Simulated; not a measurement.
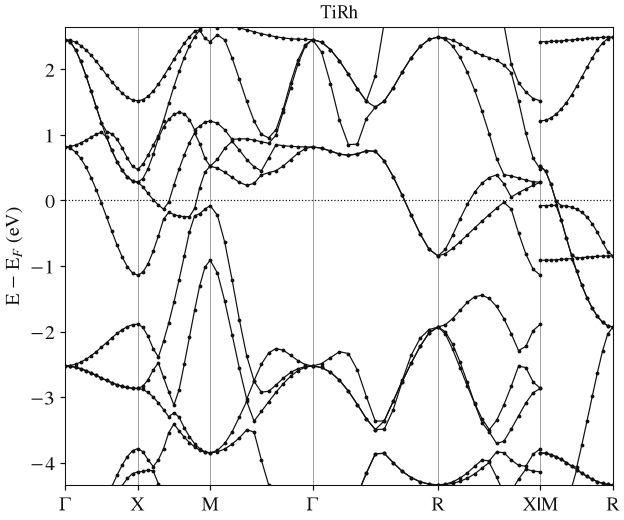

Band structure of CsCl-type TiRh, space group Pm-3m (No. 221), 2 atoms in the cell (cubic a = 3.115 Å). Level of theory: r2SCAN, built-in PAW, no spin polarisation, no spin-orbit coupling, 9×9×9 k mesh, 500 eV cutoff, Fermi-Dirac smearing of 0.05 eV. Energies are counted from the Fermi level.

A metal: bands cross the Fermi level along this path. At R the nearest levels lie 0.85 eV below and 2.49 eV above the Fermi level.

The PAW data sets were made with another functional. The cell is at −5 GPa in this functional. The cell comes from a database of computed structures, and whether it is the stable form of this composition wasn't checked. Bands are joined in order of energy, so crossings between the computed points show as kinks or gaps.

Timing: the r2SCAN band structure behind this (2 atoms in its input) took 2.8 s of wall time on 2 threads of Arm Neoverse V2, with a peak memory of 0.37 GiB. The host was shared, so the time is rough. The program was a development build.
